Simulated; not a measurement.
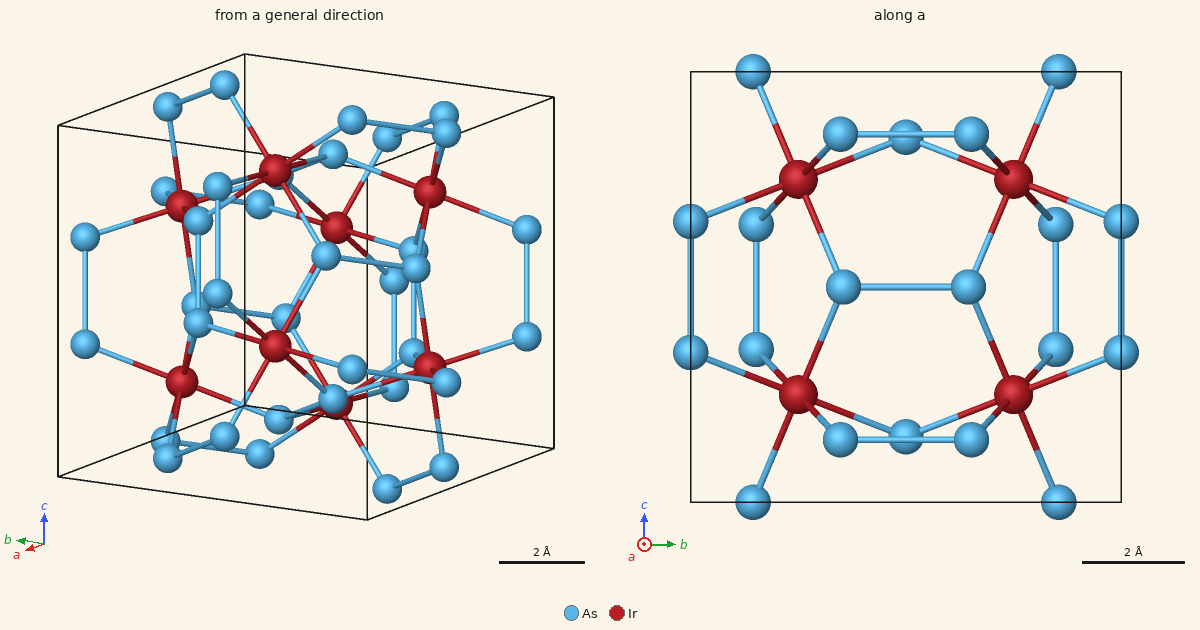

An orthographic ball-and-stick view of the structure, from a general direction and along the a axis. The frame is the conventional unit cell; atoms at its boundary are shown with their periodic copies.

Size of the cell: a = 8.519 Å, b = 8.519 Å, c = 8.519 Å, α = 90.00°, β = 90.00°, γ = 90.00°.

The composition is As$_{3}$Ir.

Which of the Bravais lattices applies?

Body-centred cubic.

How many neighbours does Ir have, and of what kind?

Six As in a distorted octahedral arrangement at about 2.5 Å.

How do the bonded atoms link up through the crystal?

The bonds build a three-dimensional framework.

Origin of the cell: a structure listed in the Materials Project. Earlier steps of the study may have refined or changed the cell and positions. It was run through an electronic-structure code as a DFT input.

The run behind this (16 atoms in its input) took 40 s on one thread of Arm Neoverse V2. The host was shared with other jobs. The program was a development build.
